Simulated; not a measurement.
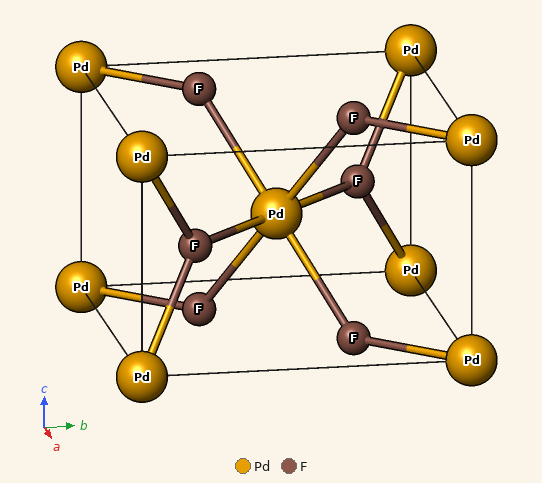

Crystal structure, ball-and-stick style, seen slightly off an axis. The wireframe shows the simulation cell.

```xyz
6
Lattice="4.8970 0.0000 0.0000 0.0000 4.8970 0.0000 0.0000 0.0000 3.3438" Properties=species:S:1:pos:R:3 pbc="T T T"
Pd    0.0000    0.0000    0.0000
Pd    2.4485    2.4485    1.6719
F     1.4789    1.4789    0.0000
F     0.9696    3.9274    1.6719
F     3.4181    3.4181    0.0000
F     3.9274    0.9696    1.6719
```

Method: DFT, PAW plane waves, PBEsol, spin-orbit; wavefunction cutoff 420 eV, a 4×4×5 k-point grid, Fermi-Dirac smearing of 0.1 eV, spinor wavefunctions.

Describe the magnetic solution.

In the lowest state found: antiferromagnetic (within this cell). Site moments: 1 Pd +0.9 μB and 1 Pd −0.9 μB. The net spin moment of the whole cell is 0.0 μB.

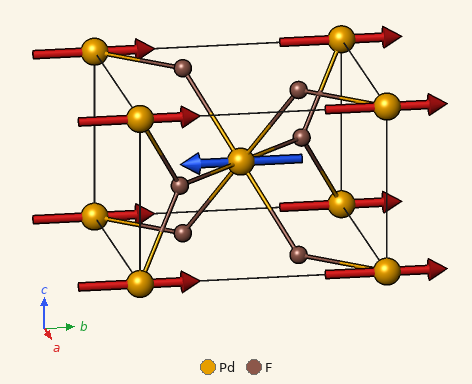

Arrows are the site magnetic moments above 0.25 μB (those induced on non-metal atoms are left out); longer means larger, in their computed directions (spin part only); red points roughly along the largest moment (counted as +), blue roughly against it and purple across it.

Its origin is a structure as deposited in the Crystallography Open Database, scaled to 98.0 % of the listed volume. The atoms were relaxed in a fixed cell with the program, DFT, PAW plane waves, PBEsol, spin-orbit.

The run behind this (6 atoms in its input) took 1.8 min of wall time on 2 threads (processor not recorded). Launch command: `dft run input.yaml --threads 2 --pin off --max-ram 3584MiB --backend cpu --events-out ev --progress --plain --runs-dir out`. The program was a development build.
